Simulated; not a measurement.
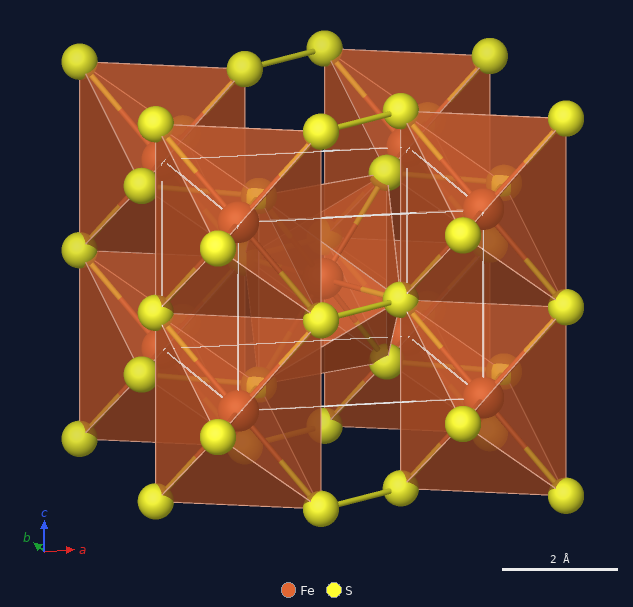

The image is a polyhedral drawing of a crystal, viewed slightly off an axis. One conventional unit cell is framed, with atoms on its boundary repeated. A few atoms beyond the faces are included.

FeS2, space group Pnnm (No. 58), a = 4.431 Å, b = 5.401 Å, c = 3.379 Å, α = 90.00°, β = 90.00°, γ = 90.00°. Provenance: a structure listed in the Materials Project. Earlier steps of the study may have refined or changed the cell and positions. It was run through an electronic-structure code as a DFT input.

This one geometry was computed with an electronic-structure code (DFT, plane waves, PAW) at six levels of theory: Hartree-Fock, PBE0, PBE, LDA, HSE06 and dielectric-dependent PBE0 (fraction 1/eps_inf of PBE). It was relaxed beforehand with r2SCAN.

Which level gives the highest pressure at this volume, and what does that say about its equilibrium volume?

Answer. Highest: Hartree-Fock (36.2 GPa), which points to the largest equilibrium volume. Lowest, with the smallest volume: LDA (-10.0 GPa). Levels within 0.5 GPa of each other can't be told apart.

How does the band gap change with the level of theory?

Answer. LDA: a gap of 0.71 eV, indirect; PBE: a gap of 0.85 eV, indirect; dielectric-dependent PBE0 (fraction 1/eps_inf of PBE): a gap of 1.31 eV, indirect; HSE06: a gap of 2.25 eV, indirect; PBE0: a gap of 2.96 eV, indirect; Hartree-Fock: a gap of 9.68 eV, indirect.

Collect the results in a table.

Answer.
| level | cutoff (eV) | k-mesh of the run's cell | gap (eV) | pressure (GPa) |
| --- | --- | --- | --- | --- |
| Hartree-Fock | 420 | 4×4×4 | 9.68 | 36.2 |
| PBE0 | 420 | 4×4×4 | 2.96 | -0.4 |
| PBE | 420 | 6×6×8 | 0.85 | 0.8 |
| LDA | 420 | 6×6×8 | 0.71 | -10.0 |
| HSE06 | 420 | 4×4×4 | 2.25 | -0.5 |
| dielectric-dependent PBE0 (fraction 1/eps_inf of PBE) | 420 | 4×4×4 | 1.31 | -0.2 |

Gaps are taken on the k-mesh, the band path or extra points of each run.

Time and hardware: 6 timed runs behind this (inputs of 6 atoms) took 4.5 s to 1.8 min of wall time each (median 83 s), on 4 threads of Arm Neoverse V2. Among them: LDA single point, 4.5 s; PBE band structure, 5.6 s; PBE0 single point, 82 s; HSE06 single point, 83 s. Launch command: `dft run input.yaml --threads 4 --pin off --max-ram 7372MiB --backend cpu --events-out ev --progress --plain --runs-dir out`. This isn't a like-for-like benchmark. The hosts were shared, so the times are rough. The program was a development build.
